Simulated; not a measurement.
**TaN: a changed input and its effect**

System: TaN (P1, 4 atoms in the cell).
Method of run A: DFT PBE, scalar-relativistic, plane waves, PAW, no spin polarisation.

The structure derives from an entry of the Crystallography Open Database. Text and figures count atoms from 1; the logs count them from 0 in places.

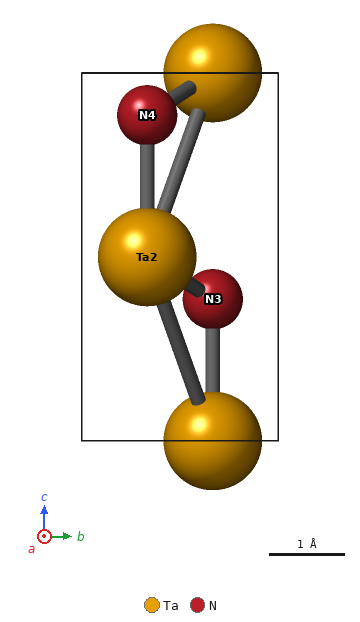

Fig. 1: The structure (ball-and-stick view of the cell of the calculation, along the a axis; atoms are numbered from 1 in the order of the input).

### Input, run A
```yaml
crystal:
  lattice:
    - [3.0500010905, 0.0, 0.0]
    - [-1.5250005453, 2.641378426, 0.0]
    - [0.0, 0.0, 4.94]
  atoms:
    - { symbol: Ta, position: [0.3333333333, 0.6666666667, 0.0] }
    - { symbol: Ta, position: [0.6666666667, 0.3333333333, 0.5] }
    - { symbol: "N", position: [0.3333333333, 0.6666666667, 0.385] }
    - { symbol: "N", position: [0.6814207598, 0.3333333333, 0.885] }
basis:
  ecutwfc: 420
kpoints:
  mp_grid: { grid: [15, 15, 8] }
hamiltonian:
  xc: pbe
scf:
  occupations: { method: gaussian, width: 0.1 }
output:
  forces: true
  stress: true
  eigenvalues: true
```

Launched with:
```bash
dft run input.yaml --threads 1 --pin off --max-ram 1331MiB --backend cpu --events-out ev --progress --plain --runs-dir out
```

Hardware: 1 thread of an Arm (aarch64) CPU, shared host.

### Output, shortened to warnings, some set-up lines, iterations and results (run A)
```
Basis set: ecut = 420 eV, 785 PW (Γ), exchange–correlation on 48×48×72 points (8 copies of the dense FFT grid, shifted against one another)
Symmetry: 1 space group operations
k-points: 901 of 1800 (time reversal used)
Initial density: superposition of atomic densities (neutral atoms: chi_scale 0, normalization atom), corrected by the library's trained network
[...]
SCF iter   1: F=—  HF=-20630.015223 eV  |F-HF|=—  |Δ(HF+E_count)|=         —  Δρ=2.43e-2  dr2=2.24e-1  ethr=1.77e-3  ⟨swp⟩=5.3  Hψ=91793  notcnv=0
SCF iter   2: F=—  HF=-20629.959873 eV  |F-HF|=—  |Δ(HF+E_count)|=   5.53e-2  Δρ=6.68e-3  dr2=1.35e-2  ethr=6.21e-4  ⟨swp⟩=2.1  Hψ=34160  notcnv=0  defer=19
SCF iter   3: F=—  HF=-20629.957953 eV  |F-HF|=—  |Δ(HF+E_count)|=   1.92e-3  Δρ=3.04e-3  dr2=2.34e-3  ethr=3.75e-5  ⟨swp⟩=2.0  Hψ=24757  notcnv=0  defer=19
SCF iter   4: F=—  HF=-20629.957816 eV  |F-HF|=—  |Δ(HF+E_count)|=   1.38e-4  Δρ=4.50e-4  dr2=6.27e-5  ethr=6.50e-6  ⟨swp⟩=2.2  Hψ=28887  notcnv=0  defer=19
SCF iter   5: F=—  HF=-20629.957838 eV  |F-HF|=—  |Δ(HF+E_count)|=   2.25e-5  Δρ=1.10e-4  dr2=2.92e-6  ethr=1.74e-7  ⟨swp⟩=2.7  Hψ=34498  notcnv=0  defer=19
SCF iter   6: F=-20629.957838 eV  HF=-20629.957838 eV  |F-HF|=1.51e-9  |Δ(HF+E_count)|=   3.29e-7  Δρ=1.93e-5  dr2=9.64e-8  ethr=2.78e-10  ⟨swp⟩=4.7  Hψ=95137  notcnv=0
SCF 1 converged in 6 iterations: F = -20629.957838 eV  dr2 = 9.64e-8
SCF converged after 6 iterations
Free energy (F): -20629.957838 eV
Harris-Foulkes:  -20629.957838 eV  (|F-HF|=1.51e-9)
Internal energy: -20629.951168 eV  (E = F + TS)
E sigma→0 (E₀):  -20629.954503 eV
Entropy (-TS):   -0.006670 eV (-1.667 meV/atom)
Fermi energy:    22.751613 eV
--- Per-component energies (eV) ---
  E_band       = -46.697501
  E_kinetic    = 1043.994140
  E_local      = -1346.646222  (includes V_loc(G=0)·N_el)
  E_nonlocal   = 134.308467
  E_hartree    = 487.475144
  E_xc         = -569.383763
  E_vxc        = -577.111566  (∫ρ·V_xc dr)
  E_paw        = -17057.605913  (= ΣΔE_a)
  E_vpaw       = -276.188268  (= ΣTr[D̂ρ^β])
  E_aug_tail   = 0.000600  (compensation charges beyond the density's cutoff)
  E_ewald      = -3322.093621
  E_smearing   = -0.006670  (= −TS)
  E_closure    = -0.000000  (closes the sum)
  Σ components = -20629.957838   (vs F -20629.957838, Δ=0.00e0)
--- Forces (eV/Å), atoms counted from 1 ---
  atom   1  Ta     1.50537541     0.10590991     2.42234666
  atom   2  Ta    -0.10174332     0.00053809     2.36296555
  atom   3  N      0.06580058    -0.00364940    -2.34469331
  atom   4  N     -1.46943379    -0.10279966    -2.44042974
  max |Σ_I F_I| component: 1.89e-4 eV/Å
--- Stress (GPa, compression-positive) ---
      146.065369       6.860660       3.672409
        6.860660     145.867454       0.204498
        3.672410       0.204498     120.371936
  P = ⅓ Tr σ = 137.4349 GPa (1374.349 kbar)
```

The input of run B differs as follows (lines with − go, lines with + come):
```diff
-    - [3.0500010905, 0.0, 0.0]
-    - [-1.5250005453, 2.641378426, 0.0]
-    - [0.0, 0.0, 4.94]
+    - [2.9798510654, 0.0, 0.0]
+    - [-1.4899255328, 2.5806267222, 0.0]
+    - [0.0, 0.0, 4.97458]
-    - { symbol: Ta, position: [0.3333333333, 0.6666666667, 0.0] }
-    - { symbol: Ta, position: [0.6666666667, 0.3333333333, 0.5] }
-    - { symbol: "N", position: [0.3333333333, 0.6666666667, 0.385] }
-    - { symbol: "N", position: [0.6814207598, 0.3333333333, 0.885] }
+    - { symbol: Ta, position: [0.3333333333, 0.6666666667, -0.0060728745] }
+    - { symbol: Ta, position: [0.6666666667, 0.3333333333, 0.4939271255] }
+    - { symbol: "N", position: [0.3333333333, 0.6666666667, 0.3910728745] }
+    - { symbol: "N", position: [0.6666666667, 0.3333333333, 0.8910728745] }
-  xc: pbe
+  xc: pbesol
```

Predict how the results change.

The total energies belong to different methods, so their difference says nothing on which is more stable or more accurate. The pressure goes from 137.43 to 162.36 GPa. The largest force goes from 2.854 to 4.944 eV/Å. The volume per atom goes from 9.95 to 9.56 Å³. The functional changes from PBE to PBEsol. The number of SCF iterations is the same. The irreducible k-points go from 901 to 135. The plane waves at Γ go from 785 to 725.

### Output, shortened to warnings, some set-up lines, iterations and results (run B)
```
Basis set: ecut = 420 eV, 725 PW (Γ), exchange–correlation on 40×40×72 points (8 copies of the dense FFT grid, shifted against one another)
Symmetry: 12 space group operations
k-points: 135 of 1800 (time reversal used)
Initial density: superposition of atomic densities (neutral atoms: chi_scale 0, normalization atom), corrected by the library's trained network
[...]
SCF iter   1: F=—  HF=-20366.694519 eV  |F-HF|=—  |Δ(HF+E_count)|=         —  Δρ=3.58e-2  dr2=4.57e-1  ethr=1.77e-3  ⟨swp⟩=5.3  Hψ=13873  notcnv=0
SCF iter   2: F=—  HF=-20366.574902 eV  |F-HF|=—  |Δ(HF+E_count)|=   1.20e-1  Δρ=8.76e-3  dr2=2.48e-2  ethr=1.27e-3  ⟨swp⟩=2.1  Hψ=5201  notcnv=0  defer=9
SCF iter   3: F=—  HF=-20366.569321 eV  |F-HF|=—  |Δ(HF+E_count)|=   5.58e-3  Δρ=3.62e-3  dr2=3.24e-3  ethr=6.89e-5  ⟨swp⟩=2.0  Hψ=3812  notcnv=0  defer=9
SCF iter   4: F=—  HF=-20366.568730 eV  |F-HF|=—  |Δ(HF+E_count)|=   5.91e-4  Δρ=5.16e-4  dr2=7.26e-5  ethr=9.00e-6  ⟨swp⟩=2.6  Hψ=4167  notcnv=0  defer=9
SCF iter   5: F=—  HF=-20366.568709 eV  |F-HF|=—  |Δ(HF+E_count)|=   2.10e-5  Δρ=1.35e-4  dr2=4.88e-6  ethr=2.02e-7  ⟨swp⟩=2.5  Hψ=4837  notcnv=0  defer=9
SCF iter   6: F=-20366.568708 eV  HF=-20366.568708 eV  |F-HF|=2.10e-8  |Δ(HF+E_count)|=   1.09e-6  Δρ=1.93e-5  dr2=8.11e-8  ethr=2.78e-10  ⟨swp⟩=5.0  Hψ=14880  notcnv=0
SCF 1 converged in 6 iterations: F = -20366.568708 eV  dr2 = 8.11e-8
SCF converged after 6 iterations
Free energy (F): -20366.568708 eV
Harris-Foulkes:  -20366.568708 eV  (|F-HF|=2.10e-8)
Internal energy: -20366.561588 eV  (E = F + TS)
E sigma→0 (E₀):  -20366.565148 eV
Entropy (-TS):   -0.007120 eV (-1.780 meV/atom)
Fermi energy:    23.526204 eV
--- Per-component energies (eV) ---
  E_band       = -20.636105
  E_kinetic    = 1051.684222
  E_local      = -1307.918546  (includes V_loc(G=0)·N_el)
  E_nonlocal   = 143.233971
  E_hartree    = 476.834658
  E_xc         = -567.449661
  E_vxc        = -578.220293  (∫ρ·V_xc dr)
  E_paw        = -16801.855626  (= ΣΔE_a)
  E_vpaw       = -283.082359  (= ΣTr[D̂ρ^β])
  E_aug_tail   = 0.000539  (compensation charges beyond the density's cutoff)
  E_ewald      = -3361.574635
  E_core_change = 0.483491  (= ΣΔE_core)
  E_smearing   = -0.007120  (= −TS)
  E_closure    = 0.000000  (closes the sum)
  Σ components = -20366.568708   (vs F -20366.568708, Δ=0.00e0)
--- Forces (eV/Å), atoms counted from 1 ---
  atom   1  Ta    -0.00000000    -0.00000000     4.94410942
  atom   2  Ta     0.00000000     0.00000000     4.94410942
  atom   3  N      0.00000000    -0.00000000    -4.94399408
  atom   4  N      0.00000000     0.00000000    -4.94399408
  max |Σ_I F_I| component: 2.31e-4 eV/Å
--- Stress (GPa, compression-positive) ---
      191.700003       0.000000      -0.000000
        0.000000     191.700003       0.000000
        0.000000       0.000000     103.686781
  P = ⅓ Tr σ = 162.3623 GPa (1623.623 kbar)
```

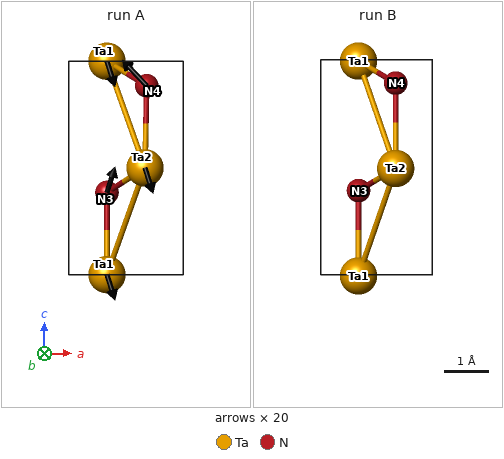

Fig. 2: The two input geometries at one scale (ball-and-stick view of the cell of the calculation, along the b axis). The black arrows on the first give the shifts of the atoms relative to the cell, with their mean removed, magnified 20 times. The largest move relative to the cell is that of N4, 0.045 Å. By element the largest moves are N 0.045 Å, Ta 0.032 Å. (The mean shift of all atoms is removed.) The drawn cell changes as follows: a = b 3.050 → 2.980 Å (−2.3 %), c 4.940 → 4.975 Å (+0.7 %); the volume changes by −3.9 %. Among the contacts that change: Ta1–N4 1.888 → 1.795 Å, Ta1–N3 1.902 → 1.976 Å, Ta1–Ta1 3.050 → 2.980 Å, Ta1–Ta2 3.033 → 3.024 Å.

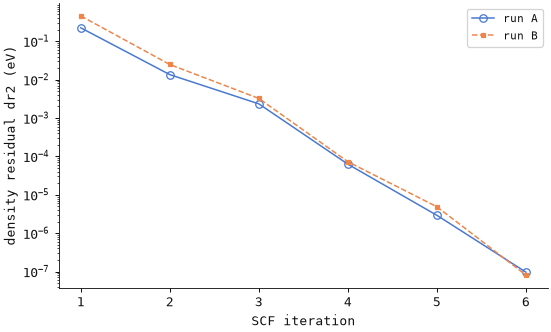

Fig. 3: Convergence of the two runs: density residual dr2 against the SCF iteration. Run A takes 6 iterations in all, and run B takes 6.

### The two runs side by side

```csv
quantity,run A,run B
outcome,converged,converged
free energy per atom (eV),−5157.4895,−5091.6422
"energy per atom, smearing taken to zero (eV)",−5157.4886,−5091.6413
gap on the mesh (eV),0.00,0.00
pressure (GPa),137.43,162.36
volume per atom (Å³),9.95,9.56
largest force (eV/Å),2.854,4.944
SCF iterations,6,6
irreducible k-points,901,135
plane waves at Γ,785,725
wall time (shared host),84 s,14 s
```

For both runs: Spin–orbit coupling is left out, which matters for Ta. For run A: The cell is under a pressure of 137 GPa at this level, so it is not at its volume of zero pressure. For run B: The cell is under a pressure of 162 GPa at this level, so it is not at its volume of zero pressure.
